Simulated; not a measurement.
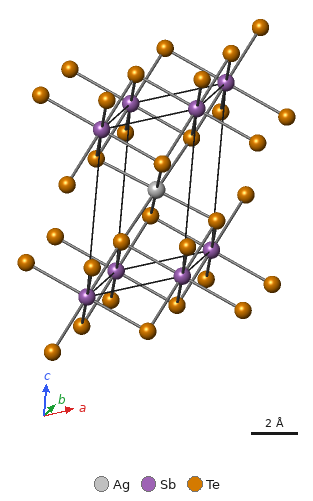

Starting frame of a dynamics run of a 4-atom cell of AgSbTe$_{2}$ (built on the measured structure type). The picture is a ball-and-stick view of the reduced simulation cell, seen slightly off an axis. Bonds to atoms that aren't drawn are left out. Lengths and directions refer to the drawn axes.

Level of theory: DFT, PBEsol, plane waves, PAW.

Input file:
```yaml
crystal:
  lattice:
    - [2.1748759273, 1.2556652021, 6.9342536405]
    - [-2.1748759273, 1.2556652021, 6.9342536405]
    - [0.0, -2.5113304042, 6.9342536405]
  atoms:
    - { symbol: Ag, position: [0.5, 0.5, 0.5] }
    - { symbol: Sb, position: [0.0, 0.0, 0.0] }
    - { symbol: Te, position: [0.2463975011, 0.2463975011, 0.2463975011] }
    - { symbol: Te, position: [0.7536024989, 0.7536024989, 0.7536024989] }
kpoints:
  mp_grid: { grid: [4, 4, 4] }
hamiltonian:
  xc: pbesol
scf:
  occupations: { method: fermi_dirac, width: 0.026 }
md:
  ensemble: npt_langevin
  temperature: 300
  timestep: 2.0
  n_steps: 30
  initial_velocities: maxwell_boltzmann
  seed: 744
```

Launched with:
```bash
dft run input.yaml --threads 4 --pin off --max-ram 3686MiB --backend cpu --events-out ev --progress --plain --runs-dir out
```

**What does the trajectory do?**

The mean temperature in the second half is 237 K (standard deviation 46 K). The potential energy still changes at the end, so equilibrium isn't shown. The potential energy in the second half lies on average 7.0 meV per atom above the first frame. The mean pressure there is 2.6 GPa. The volume ends −10.4 % from the start. Root-mean-square distances from the starting positions over the second half, with the common drift of all atoms taken out: Ag 0.10 Å, Te 0.08 Å, Sb 0.06 Å. The run lasts only 60 fs, too short to tell vibration from diffusion.

Along the run (each row but the first and the last is the mean over the interval that it begins):

| time (fs) | potential energy (meV/atom) | T (K) | p (GPa) |
| --- | --- | --- | --- |
| 0.0 | 0.0 | 225 | -2.8 |
| 10.0 | -5.0 | 253 | -2.2 |
| 20.0 | -8.8 | 245 | -1.1 |
| 30.0 | -7.9 | 206 | 0.5 |
| 40.0 | 3.4 | 287 | 2.5 |
| 50.0 | 21.1 | 237 | 4.3 |
| 60.0 | 28.4 | 151 | 4.7 |

The paths of the atoms, magnified 5 times:

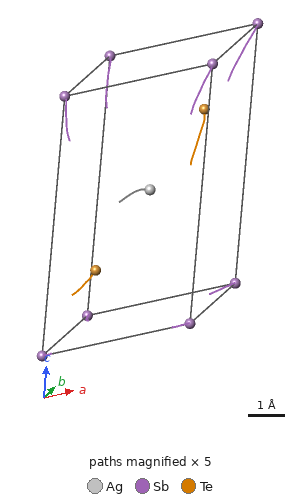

Time and hardware: the PBEsol dynamics run behind this (4 atoms in its input) took 2.7 min on 4 threads of Arm Neoverse N1. The host was shared, and the program was a development build.
